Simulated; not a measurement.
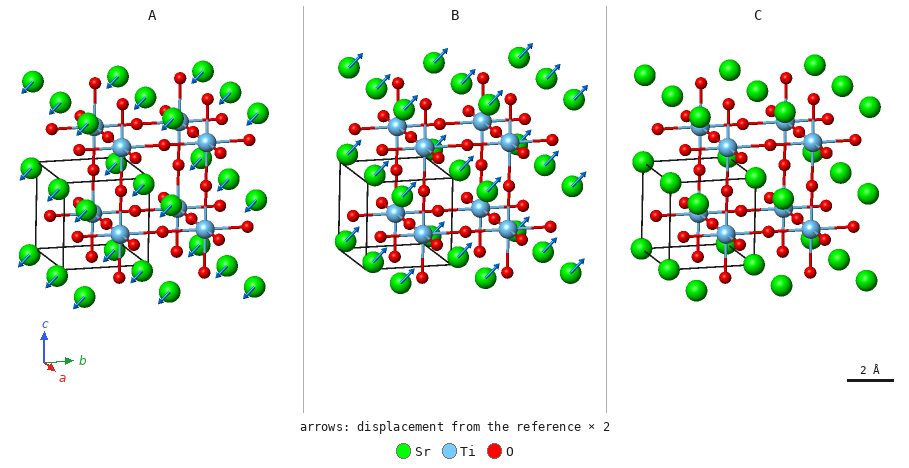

Solid SrTiO3 (Pm-3m): the Sr atom (one in each cell of 5 atoms) is moved towards the nearest copy of atom 3 (O) at 2.751 Å, all else fixed. Style: ball-and-stick. Shown: the cell of the calculation, repeated 2 × 2 × 2 with one cell outlined, along the a axis, with a slight tilt. Blue arrows: displacements from the reference.

Theory: DFT PBEsol, scalar-relativistic, plane waves, PAW. Set-up: plane-wave cutoff 420 eV; k-point mesh 8 × 8 × 8; occupations gaussian; smearing width 0.05 eV; no spin polarisation. Energies (free energies at the smearing named) are counted from the relaxed crystal.

Rank the frames from lowest to highest energy.

Lowest first: C (the displacement 0.00 Å, 0 meV/cell), A (the displacement 0.375 Å, 303 meV/cell), B (the displacement −0.45 Å, 471 meV/cell). Over the whole scan: of the computed points the lowest is at the displacement 0.00 Å, 0 meV/cell. At the ends of the scan the energy is 471 meV/cell (−0.45 Å) and 471 meV/cell (0.45 Å). A fit over the points gives a curvature at zero of about 3.6 eV/Å². The well is symmetric. The distortion takes the space group from Pm-3m to Amm2.

Time and hardware: 7 of the runs behind this (PBEsol single point; inputs of 5 atoms) took 4.3 to 17 s of wall time each (median 17 s), on one thread of Arm Neoverse V1. Launch command: `dft run input.yaml --threads 1 --pin off --max-ram 2560MiB --backend cpu --events-out ev --progress --plain --runs-dir out`. The hosts were shared with other jobs. The program was a development build.
